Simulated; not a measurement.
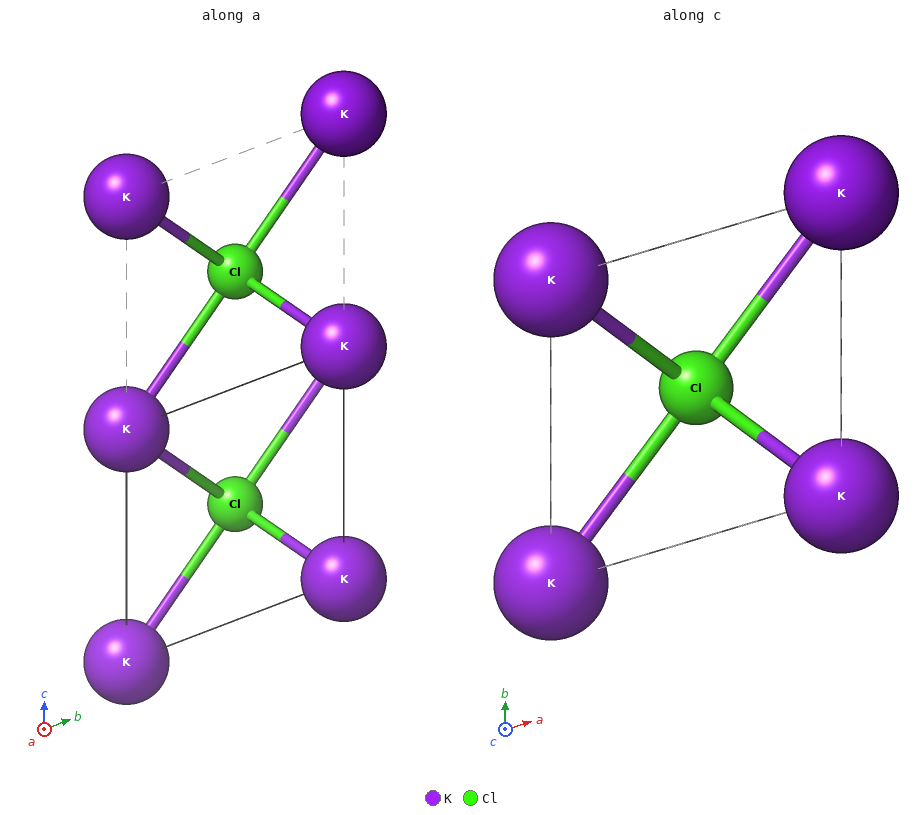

Shown here is a ball-and-stick view of the crystal, taken along the a axis and along the c axis. Solid lines give the simulation cell, repeated here 1×1×2 times.

Input deck:
```yaml
crystal:
  lattice:
    - [0.0, 3.32179525, 3.1561]
    - [3.32179525, 0.0, 3.1561]
    - [3.32179525, 3.32179525, 0.0]
  atoms:
    - { symbol: K, position: [0.0, 0.0, 0.0] }
    - { symbol: Cl, position: [0.5, 0.5, 0.5] }
basis:
  ecutwfc: 500
kpoints:
  mp_grid: { grid: [6, 6, 6] }
hamiltonian:
  xc: r2scan
scf:
  occupations: { method: gaussian, width: 0.05 }
output:
  forces: true
  stress: true
  eigenvalues: true
  write_density: true
  write_potential: true
  elf: true
  volumetric_format: npy
```
Run as:
```sh
dft run input.yaml --threads 1 --pin off --max-ram 2560MiB --backend cpu --events-out ev --progress --plain --runs-dir out
```

The calculation used an electronic-structure code, DFT r2SCAN, scalar-relativistic, plane waves, PAW, with a basis cut at 500 eV, k-grid 6×6×6, Gaussian smearing of 0.05 eV, no spin polarisation.

Question: What is the band gap, if any?

Answer: An insulator at this level, with a gap of 5.44 eV on the k-mesh (the true edges may lie between mesh points, so the gap can be somewhat smaller).

Question: Which way would the volume go on relaxing?

Answer: The computed pressure is -1.5 GPa (stretched: it would shrink).

The structure comes from a measured structure from the Crystallography Open Database. The cell was then strained or its atoms displaced on purpose. It was run through an electronic-structure code as a DFT input.

The r2SCAN single point behind this (2 atoms in its input) took 8 s of wall time on one thread of Arm Neoverse V1, with a peak memory of 0.48 GiB. The host was shared, so the time is rough. The program was a development build.
